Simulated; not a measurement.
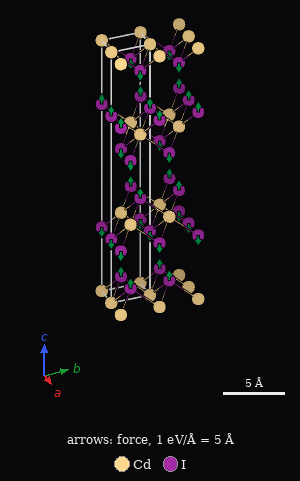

Starting geometry of solid CdI2 (a generated structure, set up in R-3m) with the computed forces as green arrows. Style: ball-and-stick. Shown: the conventional cell (3 times the calculation's cell), repeated 2 × 2 × 1 with one cell outlined, slightly off an axis. Lengths and directions refer to the drawn axes.

All numbers below come from DFT PBE, scalar-relativistic, plane waves, PAW.

Input file:
```yaml
crystal:
  lattice:
    - [2.1255909613, 1.2272105137, 7.1577615416]
    - [-2.1255909613, 1.2272105137, 7.1577615416]
    - [0.0, -2.4544210274, 7.1577615416]
  atoms:
    - { symbol: Cd, position: [0.0, 0.0, 0.0] }
    - { symbol: I, position: [0.7459958064, 0.7459958064, 0.7459958064] }
    - { symbol: I, position: [0.2540041936, 0.2540041936, 0.2540041936] }
basis:
  ecutwfc: 420
kpoints:
  mp_grid: { grid: [6, 6, 6] }
hamiltonian:
  xc: pbe
scf:
  occupations: { method: gaussian, width: 0.02 }
output:
  forces: true
  stress: true
  eigenvalues: true
relax:
  adjacent_minimum: "off"
  f_tol: 0.01
  max_steps: 30
  cell: { stress_tol: 0.1, fix: [volume] }
```

Command:
```bash
dft run input.yaml --threads 1 --pin off --max-ram 2560MiB --backend cpu --events-out ev --progress --plain --runs-dir out
```

> Is this structure relaxed? If not, where do the atoms go?

It isn't relaxed: the largest force vector, on I atoms, is 0.19 eV/Å. The atoms end up moving mostly along the starting forces (cosine between the two patterns 1.00). The largest moves relative to the cell, 0.045 Å, are those of I2 and I3. I2 goes along +c. Cd stays in place. The drawn cell changes at constant volume: a = b 4.251 → 4.282 Å (+0.7 %), c 21.473 → 21.169 Å (−1.4 %). Among the contacts that change: Cd1–I2 2.988 → 3.014 Å. The space group stays R-3m (No. 166). Over 3 accepted moves (4 points after the start) the energy falls by 10.0 meV per cell of the calculation. Largest force component: 0.19 eV/Å at the start, 0.004 eV/Å at the end. The pressure goes from 1.58 to 0.83 GPa. At 1 point the geometry stayed and the basis and grid were re-selected for the new cell (energy shift of less than 0.05 meV per cell of the calculation at most each time).

Run time: the PBE fixed-volume relaxation behind this (3 atoms in its input) needed 21 s (wall time) on one thread of Intel Xeon Platinum 8488C (Sapphire Rapids), with a peak memory of 0.49 GiB. The host was shared, and the program was a development build.
